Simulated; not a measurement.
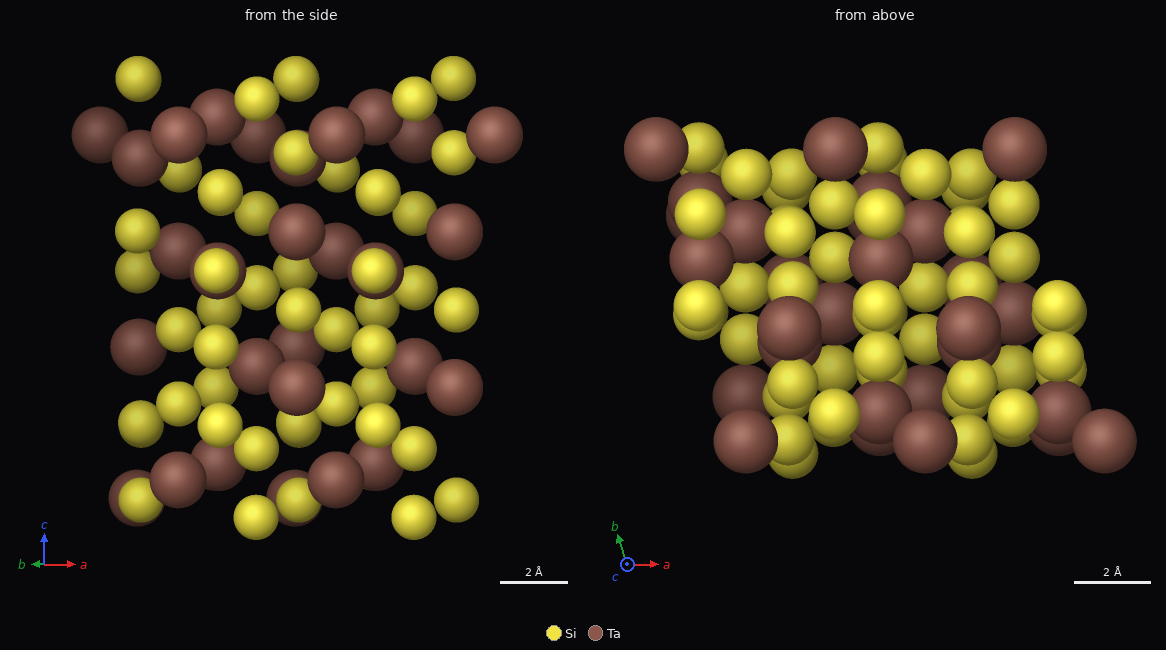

A spheres-only picture of a periodic slab, seen from the side and from above. The surface normal points up in side views; the vacuum is left out. 2×1 cells are drawn in the plane, with atoms at the edges repeated.

The cell holds 12 Ta, 24 Si. The slab was cut from bulk TaSi2 (P6_222).

Q: Estimate the thickness.

A: About 13 Å from the lowest to the highest atom.

Q: What is the orientation of the surface?

A: (1 0 1).

Calculation details: unnamed code, DFT PBEsol, scalar-relativistic, plane waves, PAW; plane-wave cutoff 420 eV, an 8×5×1 mesh of k-points, Gaussian smearing of 0.1 eV, no spin polarisation.

Q: Predict the work functions of both surfaces.

A: 5.13 eV at the top and 4.58 eV at the bottom.

The model was built from a structure based on an entry of the Crystallography Open Database, from which, or from its relaxed cell, a slab was cut. The atoms were relaxed in a fixed cell with the program, DFT PBEsol, scalar-relativistic, plane waves, PAW.

Cost: the PBEsol relaxation behind this (36 atoms in its input) took 32 min (wall time) on 4 threads of Intel Xeon at 2.5 GHz (Skylake/Cascade Lake), with a peak memory of 4.8 GiB. The host was shared, and the program was a development build.
